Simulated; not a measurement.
**WN2: energy over the lattice constants a and c**

A grid of calculations on WN2 (P-6m2, No. 187; 3 atoms in the cell), to see where the energy is lowest and how it rises around there.

Program: an electronic-structure code. Level of theory: DFT PBE, scalar-relativistic, plane waves, PAW. These are calculated values, not measurements.

73 further runs of the same task are left out: 73 set aside as unsound or not needed.

## (1) The starting structure

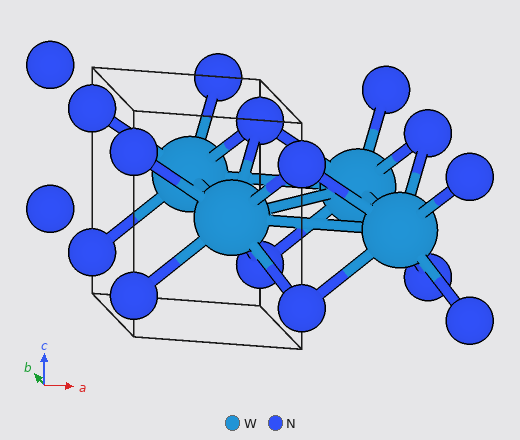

Start, viewed slightly off an axis; tungsten blue, nitrogen blue. 2×2×1 cells are drawn. Atoms on the faces are drawn again on the opposite ones.

Coordinates:

```
W N
1.0
     2.91641    0.00000    0.00000
    -1.45821    2.52569    0.00000
     0.00000    0.00000    3.90111
W N
1 2
Direct
  0.66667 0.33333 0.50000
  0.00000 0.00000 0.81825
  0.00000 0.00000 0.18175
```

The structure comes from the Materials Project (structure only).

## (2) Probe: one point at the start

The input, input.yaml:

```yaml
crystal:
  lattice:
    - [2.9164117219, 0.0, 0.0]
    - [-1.4582058609, 2.525686639, 0.0]
    - [0.0, 0.0, 3.90110873]
  atoms:
    - { symbol: W, position: [0.66666667, 0.33333333, 0.5] }
    - { symbol: "N", position: [0.0, 0.0, 0.81824904] }
    - { symbol: "N", position: [0.0, 0.0, 0.18175096] }
basis:
  ecutwfc: 520.0
kpoints:
  mp_grid: { grid: [9, 9, 6] }
hamiltonian:
  xc: pbe
scf:
  occupations: { method: gaussian, width: 0.1 }
output:
  forces: true
  stress: true
  eigenvalues: true
```

Started as:

```bash
dft run input.yaml --threads 1 --pin off --max-ram 2048MiB --backend cpu --events-out ev --progress --plain --runs-dir out
```

The program printed (excerpt; [...] marks lines left out):

```text
[...]
SCF converged after 6 iterations
Free energy (F): -11153.623774 eV
[...]
E sigma→0 (E₀):  -11153.623774 eV
Fermi energy:    18.315301 eV
[...]
--- Forces (eV/Å), atoms counted from 1 ---
  atom   1  W      0.00000000     0.00000000     0.00000000
  atom   2  N     -0.00000000    -0.00000000     0.03751281
  atom   3  N     -0.00000000    -0.00000000    -0.03751281
[...]
--- Stress (GPa, compression-positive) ---
        3.003044       0.000000       0.000000
        0.000000       3.003044       0.000000
        0.000000       0.000000       4.014330
  P = ⅓ Tr σ = 3.3401 GPa (33.401 kbar)
--- Band table (eV; the first three rows and the last of 48) ---
  k-point 0: bands = ["-57.0395", "-21.2757", "-21.0613", "-21.0613", "-3.0282", "5.6936", "6.4731", "11.5927", "11.5927", "15.5742", "15.5742", "16.5414", "19.0423", "19.0423", "21.2092", "21.9777"]
[...]
```

Run time: 1.2 s. Hardware: 1 thread of Intel Xeon 6975P-C (Granite Rapids), shared host; peak memory 0.38 GiB.

From the probe: pressure 3.3 GPa, largest force 0.04 eV/Å, gap on this mesh 1.27 eV. By this gap the next run takes a mesh of 12×12×8 and a smearing of 0.02 eV.

## (3) The relaxation

Changes to input.yaml since step 2:

```diff
@@ -12,3 +12,3 @@
 kpoints:
-  mp_grid: { grid: [9, 9, 6] }
+  mp_grid: { grid: [12, 12, 8] }
 hamiltonian:
@@ -16,3 +16,3 @@
 scf:
-  occupations: { method: gaussian, width: 0.1 }
+  occupations: { method: gaussian, width: 0.02 }
 output:
@@ -21 +21,6 @@
   eigenvalues: true
+relax:
+  adjacent_minimum: "off"
+  f_tol: 0.005
+  max_steps: 80
+  cell: { stress_tol: 0.05 }
```

Started as:

```bash
dft run input.yaml --threads 1 --pin off --max-ram 2048MiB --backend cpu --events-out ev --progress --plain --runs-dir out
```

The program printed:

```text
Warning: RAYON_NUM_THREADS=1 ignored (pool sized by the plan → 1); use --threads N
Engine: dft, x86_64-unknown-linux-gnu
Pseudopotentials: kind: paw
Pseudopotential: W, paw, valence charge 14, recommended cutoff 420 eV (normal), W.paw
Pseudopotential: N, paw, valence charge 5, recommended cutoff 420 eV (normal), N.paw
Functional definition: PBE
  parameter kappa = 0.804
  parameter beta = 0.06672455060314922
  exchange = pbe_x(kappa = kappa, mu = beta*pi^2/3)
  correlation = pbe_c(beta = beta)
Crystal: 3 atoms, lattice volume = 28.735 Å³
Basis set: ecut = 520 eV, 759 PW (Γ), exchange–correlation on 48×48×60 points (8 copies of the dense FFT grid, shifted against one another)
Bands: 16, of which v1, the nominal top of the filled ones, is band 12 counted from 1 (11 counted from 0)
Symmetry: 12 space group operations
Space group: P-6m2 (ITA 187), of the structure as read, at distance tolerance 3.1e-5 Å
k-points: 95 of 1152 (time reversal used)
Non-local potential: W, projectors of the file, l = 0: 3, l = 1: 2, l = 2: 2, l = 3: 1
Non-local potential: N, projectors of the file, l = 0: 2, l = 1: 2, l = 2: 1
PAW form: soft (Blöchl's): semilocal exchange-correlation on the pseudo side does not see the compensation charge
PAW one-centre angular grid: W, 590 points (default); XC on 64 Gauss nodes
PAW one-centre angular grid: N, 110 points (default); XC on 64 Gauss nodes
Initial density: superposition of atomic densities (neutral atoms: chi_scale 0, normalization atom), corrected by the library's trained network
Initial wavefunctions: pseudopotential atomic-orbital guess
Functional: x = pbe(κ = 0.804, μ = 0.2195149727645171), c = pbe(β = 0.06672455060314922)
SCF iter   1: F=—  HF=-11153.622666 eV  |F-HF|=—  |Δ(HF+E_count)|=         —  Δρ=1.05e-2  dr2=1.61e-2  ethr=1.77e-3  ⟨swp⟩=6.2  Hψ=8072  notcnv=0
preconditioner: auto → none  [insulator: Δε(μ)=1.135 eV  Ē_g=11.862 eV  σ=0.020 eV  W_gap=1.00  n_scr=8 (ndim 8)  ℏωp=27.7 eV  f_vac=0.001  D(μ)=0.00/eV (n_scr^D=0)  ε∞_Penn≈6.5]
SCF iter   2: F=—  HF=-11153.622906 eV  |F-HF|=—  |Δ(HF+E_count)|=   2.40e-4  Δρ=5.09e-3  dr2=2.85e-3  ethr=6.69e-5  ⟨swp⟩=2.0  Hψ=2668  notcnv=0
SCF iter   3: F=—  HF=-11153.623676 eV  |F-HF|=—  |Δ(HF+E_count)|=   7.70e-4  Δρ=5.88e-4  dr2=6.46e-5  ethr=1.19e-5  ⟨swp⟩=2.8  Hψ=2331  notcnv=0
SCF iter   4: F=—  HF=-11153.623673 eV  |F-HF|=—  |Δ(HF+E_count)|=   2.32e-6  Δρ=1.25e-4  dr2=1.18e-6  ethr=2.69e-7  ⟨swp⟩=2.0  Hψ=2189  notcnv=0
iter 5 did not close the SCF: its close was put off for the readings that it lacked (scf_convergence_deferred on its scf_iter line)
SCF iter   5: F=-11153.623675 eV  HF=-11153.623675 eV  |F-HF|=3.20e-8  |Δ(HF+E_count)|=   1.41e-6  Δρ=2.40e-5  dr2=4.31e-8  ethr=4.91e-9  ⟨swp⟩=2.0  Hψ=2526  notcnv=0
SCF iter   6: F=-11153.623675 eV  HF=-11153.623675 eV  |F-HF|=6.29e-10  |Δ(HF+E_count)|=   3.84e-8  Δρ=3.35e-6  dr2=1.14e-9  ethr=1.80e-10  ⟨swp⟩=2.9  Hψ=5543  notcnv=0
SCF 1 converged in 6 iterations: F = -11153.623675 eV  dr2 = 1.14e-9
relax step   1: F+E_penalty+E_count = -11153.62367494 eV  Δ(F+E_penalty+E_count) = +0.000e0 eV  max|allowed force component| = 3.868e-2 eV/Å  Δτ_max = 0.0000 Å  P = +3.337 GPa  Ω = 28.735 Å³  (6 SCF iters, dr2 threshold 1.00e-7 eV, accepted)
Crystal: 3 atoms, lattice volume = 29.052 Å³
Basis set: ecut = 520 eV, 783 PW (Γ), exchange–correlation on 48×48×60 points (8 copies of the dense FFT grid, shifted against one another)
Initial density: handed on by an earlier stage of this run
Initial wavefunctions: those handed on with the density
iter 1 solved again at ethr=4.44e-6 eV; its pass at ethr=3.10e-3 eV (dr2=1.06e-3 eV) is discarded
SCF iter   1: F=—  HF=-11153.626376 eV  |F-HF|=—  |Δ(HF+E_count)|=         —  Δρ=1.70e-3  dr2=8.62e-4  ethr=4.44e-6  ⟨swp⟩=2.0  Hψ=10234  notcnv=0
preconditioner: auto → none  [insulator: Δε(μ)=1.117 eV  Ē_g=11.773 eV  σ=0.020 eV  W_gap=1.00  n_scr=8 (ndim 8)  ℏωp=27.6 eV  f_vac=0.002  D(μ)=0.00/eV (n_scr^D=0)  ε∞_Penn≈6.5]
SCF iter   2: F=—  HF=-11153.626090 eV  |F-HF|=—  |Δ(HF+E_count)|=   2.86e-4  Δρ=4.59e-4  dr2=4.59e-5  ethr=3.59e-6  ⟨swp⟩=2.0  Hψ=2224  notcnv=0
SCF iter   3: F=—  HF=-11153.626075 eV  |F-HF|=—  |Δ(HF+E_count)|=   1.44e-5  Δρ=1.60e-4  dr2=4.28e-6  ethr=1.91e-7  ⟨swp⟩=2.5  Hψ=2330  notcnv=0
iter 4 did not close the SCF: its close was put off for the readings that it lacked (scf_convergence_deferred on its scf_iter line)
SCF iter   4: F=-11153.626077 eV  HF=-11153.626077 eV  |F-HF|=2.81e-8  |Δ(HF+E_count)|=   1.74e-6  Δρ=2.29e-5  dr2=8.55e-8  ethr=1.78e-8  ⟨swp⟩=2.8  Hψ=2341  notcnv=0
iter 5 did not close the SCF: its close was put off for the readings that it lacked (scf_convergence_deferred on its scf_iter line)
SCF iter   5: F=-11153.626077 eV  HF=-11153.626077 eV  |F-HF|=6.38e-10  |Δ(HF+E_count)|=   5.25e-8  Δρ=3.61e-6  dr2=1.87e-9  ethr=3.56e-10  ⟨swp⟩=2.5  Hψ=2608  notcnv=0
SCF iter   6: F=-11153.626077 eV  HF=-11153.626077 eV  |F-HF|=2.55e-11  |Δ(HF+E_count)|=   1.42e-9  Δρ=4.42e-7  dr2=2.05e-11  ethr=7.78e-12  ⟨swp⟩=1.8  Hψ=4475  notcnv=0
SCF 2 converged in 6 iterations: F = -11153.626077 eV  dr2 = 2.05e-11
relax step   2: F+E_penalty+E_count = -11153.62607728 eV  Δ(F+E_penalty+E_count) = -2.402e-3 eV  max|allowed force component| = 5.341e-2 eV/Å  Δτ_max = 0.0003 Å  P = -0.564 GPa  Ω = 29.052 Å³  energy of the carried Pulay correction = -2.366e-5 eV  (6 SCF iters, dr2 threshold 3.00e-7 eV, accepted)
Crystal: 3 atoms, lattice volume = 28.991 Å³
iter 1 solved again at ethr=1.08e-7 eV; its pass at ethr=3.10e-3 eV (dr2=2.60e-5 eV) is discarded
SCF iter   1: F=—  HF=-11153.626302 eV  |F-HF|=—  |Δ(HF+E_count)|=         —  Δρ=4.06e-4  dr2=3.82e-5  ethr=1.08e-7  ⟨swp⟩=3.1  Hψ=10681  notcnv=0
preconditioner: auto → none  [insulator: Δε(μ)=1.101 eV  Ē_g=11.784 eV  σ=0.020 eV  W_gap=1.00  n_scr=8 (ndim 8)  ℏωp=27.6 eV  f_vac=0.001  D(μ)=0.00/eV (n_scr^D=0)  ε∞_Penn≈6.5]
SCF iter   2: F=—  HF=-11153.626278 eV  |F-HF|=—  |Δ(HF+E_count)|=   2.44e-5  Δρ=1.81e-4  dr2=3.49e-6  ethr=1.08e-7  ⟨swp⟩=2.0  Hψ=2149  notcnv=0
iter 3 did not close the SCF: its close was put off for the readings that it lacked (scf_convergence_deferred on its scf_iter line)
SCF iter   3: F=-11153.626278 eV  HF=-11153.626278 eV  |F-HF|=7.99e-8  |Δ(HF+E_count)|=   3.73e-7  Δρ=5.00e-5  dr2=2.08e-7  ethr=1.45e-8  ⟨swp⟩=2.1  Hψ=2288  notcnv=0
iter 4 did not close the SCF: its close was put off for the readings that it lacked (scf_convergence_deferred on its scf_iter line)
SCF iter   4: F=-11153.626278 eV  HF=-11153.626278 eV  |F-HF|=3.67e-9  |Δ(HF+E_count)|=   1.07e-7  Δρ=6.45e-6  dr2=3.19e-9  ethr=8.67e-10  ⟨swp⟩=2.6  Hψ=2385  notcnv=0
iter 5 did not close the SCF: its close was put off for the readings that it lacked (scf_convergence_deferred on its scf_iter line)
SCF iter   5: F=-11153.626278 eV  HF=-11153.626278 eV  |F-HF|=9.09e-11  |Δ(HF+E_count)|=   4.17e-9  Δρ=8.93e-7  dr2=8.77e-11  ethr=1.33e-11  ⟨swp⟩=2.4  Hψ=2477  notcnv=0
SCF iter   6: F=-11153.626278 eV  HF=-11153.626278 eV  |F-HF|=1.82e-12  |Δ(HF+E_count)|=  1.13e-10  Δρ=9.63e-8  dr2=1.19e-12  ethr=1.00e-12  ⟨swp⟩=1.0  Hψ=4174  notcnv=0
SCF 3 converged in 6 iterations: F = -11153.626278 eV  dr2 = 1.19e-12
relax step   3: F+E_penalty+E_count = -11153.62627843 eV  Δ(F+E_penalty+E_count) = -2.011e-4 eV  max|allowed force component| = 3.413e-2 eV/Å  Δτ_max = 0.0006 Å  P = -0.066 GPa  Ω = 28.991 Å³  energy of the carried Pulay correction = -1.915e-5 eV  (6 SCF iters, dr2 threshold 3.00e-7 eV, accepted)
Crystal: 3 atoms, lattice volume = 28.995 Å³
iter 1 solved again at ethr=6.58e-8 eV; its pass at ethr=3.10e-3 eV (dr2=1.58e-5 eV) is discarded
SCF iter   1: F=—  HF=-11153.626324 eV  |F-HF|=—  |Δ(HF+E_count)|=         —  Δρ=3.69e-4  dr2=1.89e-5  ethr=6.58e-8  ⟨swp⟩=2.4  Hψ=9959  notcnv=0
preconditioner: auto → none  [insulator: Δε(μ)=1.101 eV  Ē_g=11.785 eV  σ=0.020 eV  W_gap=1.00  n_scr=8 (ndim 8)  ℏωp=27.6 eV  f_vac=0.002  D(μ)=0.00/eV (n_scr^D=0)  ε∞_Penn≈6.5]
SCF iter   2: F=—  HF=-11153.626305 eV  |F-HF|=—  |Δ(HF+E_count)|=   1.98e-5  Δρ=1.43e-4  dr2=1.98e-6  ethr=6.58e-8  ⟨swp⟩=2.0  Hψ=2141  notcnv=0
iter 3 did not close the SCF: its close was put off for the readings that it lacked (scf_convergence_deferred on its scf_iter line)
SCF iter   3: F=-11153.626305 eV  HF=-11153.626305 eV  |F-HF|=3.73e-8  |Δ(HF+E_count)|=   2.09e-7  Δρ=2.62e-5  dr2=3.81e-8  ethr=8.23e-9  ⟨swp⟩=2.0  Hψ=2124  notcnv=0
iter 4 did not close the SCF: its close was put off for the readings that it lacked (scf_convergence_deferred on its scf_iter line)
SCF iter   4: F=-11153.626305 eV  HF=-11153.626305 eV  |F-HF|=8.64e-10  |Δ(HF+E_count)|=   4.17e-8  Δρ=3.28e-6  dr2=1.97e-9  ethr=1.59e-10  ⟨swp⟩=2.2  Hψ=2238  notcnv=0
iter 5 did not close the SCF: its close was put off for the readings that it lacked (scf_convergence_deferred on its scf_iter line)
SCF iter   5: F=-11153.626305 eV  HF=-11153.626305 eV  |F-HF|=0.00e0  |Δ(HF+E_count)|=  1.86e-10  Δρ=5.17e-7  dr2=3.17e-11  ethr=8.22e-12  ⟨swp⟩=2.0  Hψ=2186  notcnv=0
SCF iter   6: F=-11153.626305 eV  HF=-11153.626305 eV  |F-HF|=7.28e-12  |Δ(HF+E_count)|=  3.64e-12  Δρ=1.05e-7  dr2=1.76e-12  ethr=1.00e-12  ⟨swp⟩=1.0  Hψ=3434  notcnv=0
SCF 4 converged in 6 iterations: F = -11153.626305 eV  dr2 = 1.76e-12
relax step   4: F+E_penalty+E_count = -11153.62630480 eV  Δ(F+E_penalty+E_count) = -2.636e-5 eV  max|allowed force component| = 3.527e-2 eV/Å  Δτ_max = 0.0014 Å  P = -0.014 GPa  Ω = 28.995 Å³  energy of the carried Pulay correction = -1.940e-5 eV  (6 SCF iters, dr2 threshold 3.00e-7 eV, accepted)
iter 1 solved again at ethr=3.25e-8 eV; its pass at ethr=3.10e-3 eV (dr2=7.81e-6 eV) is discarded
SCF iter   1: F=—  HF=-11153.626360 eV  |F-HF|=—  |Δ(HF+E_count)|=         —  Δρ=2.14e-4  dr2=9.23e-6  ethr=3.25e-8  ⟨swp⟩=2.1  Hψ=10005  notcnv=0
preconditioner: auto → none  [insulator: Δε(μ)=1.107 eV  Ē_g=11.788 eV  σ=0.020 eV  W_gap=1.00  n_scr=8 (ndim 8)  ℏωp=27.6 eV  f_vac=0.001  D(μ)=0.00/eV (n_scr^D=0)  ε∞_Penn≈6.5]
SCF iter   2: F=—  HF=-11153.626343 eV  |F-HF|=—  |Δ(HF+E_count)|=   1.78e-5  Δρ=7.81e-5  dr2=9.28e-7  ethr=3.25e-8  ⟨swp⟩=2.1  Hψ=2098  notcnv=0
iter 3 did not close the SCF: its close was put off for the readings that it lacked (scf_convergence_deferred on its scf_iter line)
SCF iter   3: F=-11153.626343 eV  HF=-11153.626343 eV  |F-HF|=9.60e-9  |Δ(HF+E_count)|=   3.11e-8  Δρ=1.66e-5  dr2=2.08e-8  ethr=3.87e-9  ⟨swp⟩=2.0  Hψ=2074  notcnv=0
iter 4 did not close the SCF: its close was put off for the readings that it lacked (scf_convergence_deferred on its scf_iter line)
SCF iter   4: F=-11153.626343 eV  HF=-11153.626343 eV  |F-HF|=3.64e-11  |Δ(HF+E_count)|=   1.23e-8  Δρ=1.83e-6  dr2=4.24e-10  ethr=8.69e-11  ⟨swp⟩=2.1  Hψ=2202  notcnv=0
iter 5 did not close the SCF: its close was put off for the readings that it lacked (scf_convergence_deferred on its scf_iter line)
SCF iter   5: F=-11153.626343 eV  HF=-11153.626343 eV  |F-HF|=3.64e-12  |Δ(HF+E_count)|=  9.09e-11  Δρ=2.82e-7  dr2=1.09e-11  ethr=1.77e-12  ⟨swp⟩=2.4  Hψ=2516  notcnv=0
SCF iter   6: F=-11153.626343 eV  HF=-11153.626343 eV  |F-HF|=3.64e-12  |Δ(HF+E_count)|=  1.82e-12  Δρ=5.97e-8  dr2=1.19e-12  ethr=1.00e-12  ⟨swp⟩=1.0  Hψ=3432  notcnv=0
SCF 5 converged in 6 iterations: F = -11153.626343 eV  dr2 = 1.19e-12
relax step   5: F+E_penalty+E_count = -11153.62634263 eV  Δ(F+E_penalty+E_count) = -3.783e-5 eV  max|allowed force component| = 6.072e-5 eV/Å  Δτ_max = 0.0005 Å  P = +0.015 GPa  Ω = 28.995 Å³  energy of the carried Pulay correction = -1.940e-5 eV  (6 SCF iters, dr2 threshold 3.00e-7 eV, accepted)
Initial wavefunctions: pseudopotential atomic-orbital guess (no wavefunctions were taken with the density)
iter 1 solved again at ethr=1.57e-7 eV; its pass at ethr=3.10e-3 eV (dr2=3.77e-5 eV) is discarded
SCF iter   1: F=—  HF=-11153.626374 eV  |F-HF|=—  |Δ(HF+E_count)|=         —  Δρ=3.40e-5  dr2=7.44e-9  ethr=1.57e-7  ⟨swp⟩=3.3  Hψ=11686  notcnv=0
eigensolver tolerance schedule: the retry pair's looser diagonalisation over-reported the residual by 5062.76 of it (diagonalisation noise at 0.34 of the residual, at the tolerance the schedule requests for it); recorded, not acted on — ethr = c·dr2/N_el stays at c = 1.0e-1
preconditioner: auto → none  [insulator: Δε(μ)=1.107 eV  Ē_g=11.787 eV  σ=0.020 eV  W_gap=1.00  n_scr=8 (ndim 8)  ℏωp=27.6 eV  f_vac=0.002  D(μ)=0.00/eV (n_scr^D=0)  ε∞_Penn≈6.5]
SCF iter   2: F=—  HF=-11153.626361 eV  |F-HF|=—  |Δ(HF+E_count)|=   1.35e-5  Δρ=1.70e-5  dr2=1.95e-9  ethr=3.10e-11  ⟨swp⟩=4.0  Hψ=3874  notcnv=0
SCF iter   3: F=—  HF=-11153.626362 eV  |F-HF|=—  |Δ(HF+E_count)|=   5.18e-7  Δρ=2.70e-6  dr2=1.68e-10  ethr=8.11e-12  ⟨swp⟩=2.2  Hψ=2183  notcnv=0
iter 4 did not close the SCF: its close was put off for the readings that it lacked (scf_convergence_deferred on its scf_iter line)
SCF iter   4: F=-11153.626362 eV  HF=-11153.626362 eV  |F-HF|=3.64e-12  |Δ(HF+E_count)|=   1.22e-8  Δρ=3.25e-7  dr2=1.44e-11  ethr=1.00e-12  ⟨swp⟩=2.5  Hψ=2279  notcnv=0
iter 5 did not close the SCF: its close was put off for the readings that it lacked (scf_convergence_deferred on its scf_iter line)
SCF iter   5: F=-11153.626362 eV  HF=-11153.626362 eV  |F-HF|=1.82e-12  |Δ(HF+E_count)|=  7.28e-12  Δρ=1.30e-7  dr2=2.16e-12  ethr=1.00e-12  ⟨swp⟩=1.0  Hψ=1520  notcnv=0
iter 6 did not close the SCF: its close was put off for the readings that it lacked (scf_convergence_deferred on its scf_iter line)
SCF iter   6: F=-11153.626362 eV  HF=-11153.626362 eV  |F-HF|=1.09e-11  |Δ(HF+E_count)|=  1.27e-11  Δρ=1.92e-8  dr2=3.82e-14  ethr=1.00e-12  ⟨swp⟩=1.0  Hψ=1520  notcnv=0
iter 7 did not close the SCF: its close was put off for the readings that it lacked (scf_convergence_deferred on its scf_iter line)
SCF iter   7: F=-11153.626362 eV  HF=-11153.626362 eV  |F-HF|=3.64e-12  |Δ(HF+E_count)|=  1.09e-11  Δρ=2.40e-9  dr2=9.30e-16  ethr=1.00e-12  ⟨swp⟩=1.0  Hψ=1520  notcnv=0
SCF iter   8: F=-11153.626362 eV  HF=-11153.626362 eV  |F-HF|=3.64e-12  |Δ(HF+E_count)|=    0.00e0  Δρ=1.42e-9  dr2=1.67e-16  ethr=1.00e-12  ⟨swp⟩=3.1  Hψ=4954  notcnv=0
SCF 6 converged in 8 iterations: F = -11153.626362 eV  dr2 = 1.67e-16
relax step   6: F+E_penalty+E_count = -11153.62636155 eV  Δ(F+E_penalty+E_count) = -1.892e-5 eV  max|allowed force component| = 4.409e-5 eV/Å  Δτ_max = 0.0000 Å  P = +0.015 GPa  Ω = 28.995 Å³  stress off target by 2.49e-2 GPa  SCF on the basis re-selected at this cell (its energy is not comparable with the rows above)  (8 SCF iters)
basis re-selected at this cell: Δ(F+E_penalty+E_count) = -1.892e-5 eV, ΔP = -0.000 GPa vs the last step (what re-selecting the basis moved, of the pressure what is left beyond the Pulay correction that the steps carried, after the strain that the cell walked since its last selection, with what the two solves' SCF thresholds leave and, on support functions, any second-order correction that the steps lacked; it is no measure of the basis error at this ecutwfc). This SCF's stress stands 2.49e-2 GPa from its target on what of the cell is left free (relax.cell.stress_tol is 5.00e-2 GPa) and its largest allowed force component is 4.41e-5 eV/Å (relax.f_tol is 5.00e-3 eV/Å): within both
SCF converged after 8 iterations
Free energy (F): -11153.626362 eV
Harris-Foulkes:  -11153.626362 eV  (|F-HF|=3.64e-12)
Internal energy: -11153.626362 eV  (E = F + TS)
E sigma→0 (E₀):  -11153.626362 eV
Fermi energy:    18.033832 eV
--- Per-component energies (eV) ---
  E_band       = -91.355453
  E_kinetic    = 714.243723
  E_local      = -1070.062745  (includes V_loc(G=0)·N_el)
  E_nonlocal   = 90.237179
  E_hartree    = 364.368831
  E_xc         = -387.114391
  E_vxc        = -391.626688  (∫ρ·V_xc dr)
  E_paw        = -8816.702571  (= ΣΔE_a)
  E_vpaw       = -162.884580  (= ΣTr[D̂ρ^β])
  E_aug_tail   = -0.000005  (compensation charges beyond the density's cutoff)
  E_ewald      = -2048.596385
  E_smearing   = -0.000000  (= −TS)
  E_closure    = 0.000000  (closes the sum)
  Σ components = -11153.626362   (vs F -11153.626362, Δ=0.00e0)
--- Forces (eV/Å), atoms counted from 1 ---
  atom   1  W      0.00000000     0.00000000     0.00000000
  atom   2  N      0.00000000     0.00000000    -0.00004409
  atom   3  N      0.00000000     0.00000000     0.00004409
  max |Σ_I F_I| component: 5.00e-16 eV/Å
--- Stress (GPa, compression-positive) ---
        0.009592      -0.000000       0.000000
       -0.000000       0.009592       0.000000
        0.000000       0.000000       0.024878
  P = ⅓ Tr σ = 0.0147 GPa (0.147 kbar)
--- Band table (eV; the first three rows and the last of 95) ---
  k-point 0: bands = ["-57.2525", "-21.4773", "-21.2764", "-21.2764", "-3.1328", "5.5038", "6.3559", "11.4504", "11.4504", "15.3955", "15.3955", "16.3579", "18.8324", "18.8324", "20.9853", "21.7392"]
  k-point 1: bands = ["-57.2524", "-21.4826", "-21.2761", "-21.2761", "-3.0175", "4.3471", "7.6272", "11.5354", "11.5354", "15.0593", "15.0593", "16.2396", "19.1419", "19.1419", "21.0379", "21.6981"]
  k-point 2: bands = ["-57.2523", "-21.4955", "-21.2756", "-21.2756", "-2.7044", "3.0393", "9.2855", "11.7847", "11.7847", "14.3481", "14.3481", "15.7778", "19.6709", "19.6709", "21.2964", "21.7000"]
  k-point 94: bands = ["-57.1890", "-21.8890", "-21.7870", "-21.3223", "-1.7386", "3.9657", "8.7752", "10.1476", "11.4231", "13.7284", "13.8473", "17.4804", "19.0217", "19.2835", "21.8390", "23.0031"]
--- Relaxed structure (5 steps of the walk, 5 accepted, 1 SCFs on fresh bases) ---
  F+E_penalty+E_count = -11153.62636155 eV   max|allowed force component| = 4.409e-5 eV/Å   (the final SCF, on the basis selected at the relaxed cell)
  cell:  # Å, volume = 28.9948 Å³
    - [2.9252609853532587, -2.895503854033772e-11, 0.0]
    - [-1.4626304926515534, 2.533350326029898, 0.0]
    - [0.0, 0.0, 3.9125575858328245]
  atoms:
    - { symbol: W, position: [0.6666666666666666, 0.3333333333333333, 0.49999999999999994] }
    - { symbol: N, position: [-8.635067971604497e-17, 6.167905696957429e-17, 0.8182524166789243] }
    - { symbol: N, position: [-8.635067971604497e-17, 6.167905696957429e-17, 0.18174758332107557] }
```

Wall time 17 s (1 thread of Intel Xeon 6975P-C (Granite Rapids), shared host); peak memory 0.43 GiB.

The steps of the relaxation:

```
step  E - E(step 1) (eV/cell)  largest force component (eV/Å)  pressure (GPa)  volume (Å³)
   1                   0.0000                          0.0387            3.34        28.74
   2                  -0.0024                          0.0534           -0.56        29.05
   3                  -0.0026                          0.0341           -0.07        28.99
   4                  -0.0026                          0.0353           -0.01        28.99
   5                  -0.0027                          0.0001            0.01        28.99
   6                  -0.0027                          0.0000            0.01        28.99
```

Step 1 is the start. Step 6 repeats the geometry before it on a plane-wave basis chosen anew for that cell, so its energy need not be comparable with the rows above.

|  | before | after | change |
| --- | --- | --- | --- |
| a (Å) | 2.916 | 2.925 | +0.3 % |
| b (Å) | 2.916 | 2.925 | +0.3 % |
| c (Å) | 3.901 | 3.913 | +0.3 % |
| volume (Å³/atom) | 9.58 | 9.66 | +0.9 % |
| shortest distance (Å) | 1.418 | 1.422 | +0.3 % |
| space group (0.01 Å) | P-6m2 | P-6m2 | same |

Forces and stress were held to the start's 12 operations: a distortion of lower symmetry was not tested.

(Continued in part 2 of 2.)
